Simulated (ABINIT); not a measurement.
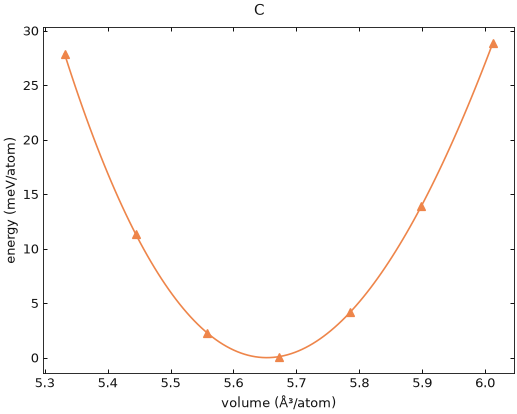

The figure shows the energy against volume for C, space group Fd-3m (No. 227).

Cell as given: a = 2.522 Å, b = 2.522 Å, c = 2.522 Å, α = 60.00°, β = 60.00°, γ = 60.00°; 2 atoms.

How it was computed, with ABINIT 10.8.3: plane-wave DFT, no spin polarisation; energies at scaled volumes of the given cell, shape and fractions fixed, counted from the fit's minimum, third-order Birch-Murnaghan fit. Level: WC.

- k mesh: 13×13×13
- occupations: Fermi–Dirac
- smearing width: 0.05 eV
- potentials: PseudoDojo NC SR PBEsol v0.4.1 standard
- wave cutoff: 1116 eV

Give the values behind the plot as a table.

| volume (Å³/atom) | energy (meV/atom) |
| --- | --- |
| 5.3315 | 27.88 |
| 5.4450 | 11.31 |
| 5.5584 | 2.26 |
| 5.6718 | 0.09 |
| 5.7853 | 4.16 |
| 5.8987 | 13.92 |
| 6.0122 | 28.86 |

Note: pressures at fixed basis lie under the slope of the energies.

Time and hardware: the WC equation of state behind this (2 atoms in its input) took 60 s on one thread of Arm Neoverse V2. Command: `abinit run.abi > log 2>&1`. The host was shared with other jobs, which can slow a run.
